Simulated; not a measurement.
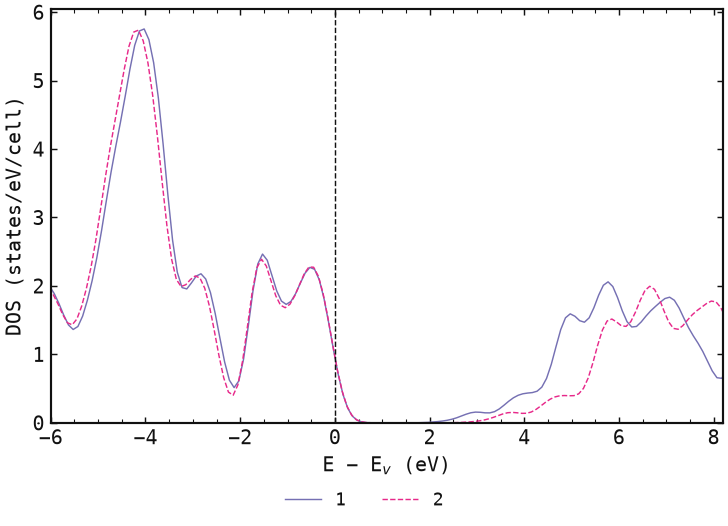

Total densities of states of Al₂O₃, space group P-3m1, 5 atoms in the cell (a = 3.017 Å, c = 7.575 Å (hexagonal axes)), by two methods on the same cell. The DOS curves are built from the levels of the k mesh with Gaussians 0.55 eV wide, which also blur the band edges; ripples of that width can come from the mesh. Each is counted from its own valence-band top.

> Which curve is which? The methods: LDA, r2SCAN.

1 is LDA; 2 is r2SCAN. LDA gives a gap of 2.20 eV and r2SCAN gives a gap of 2.96 eV.

Settings. LDA: built-in PAW, no spin polarisation, no spin-orbit coupling, 10×10×4 k mesh, 420 eV cutoff, Fermi-Dirac smearing of 0.05 eV. r2SCAN: built-in PAW, no spin polarisation, no spin-orbit coupling, 10×10×4 k mesh, 500 eV cutoff, Fermi-Dirac smearing of 0.05 eV.

Gaps are the smallest over all k points computed. The cell is at −6 GPa in r2SCAN and −8 GPa in LDA. The PAW data sets were made with another functional. LDA, GGA and most meta-GGA functionals understate gaps. The usual form of Al2O3 is corundum.

Wall-clock times with 5 atoms in the input: LDA band structure, 7.2 s; r2SCAN band structure, 9.9 s. They ran on one thread of Intel Xeon at 2.3 GHz. This isn't a like-for-like benchmark. The hosts were shared, so the times are rough. The program was a development build.
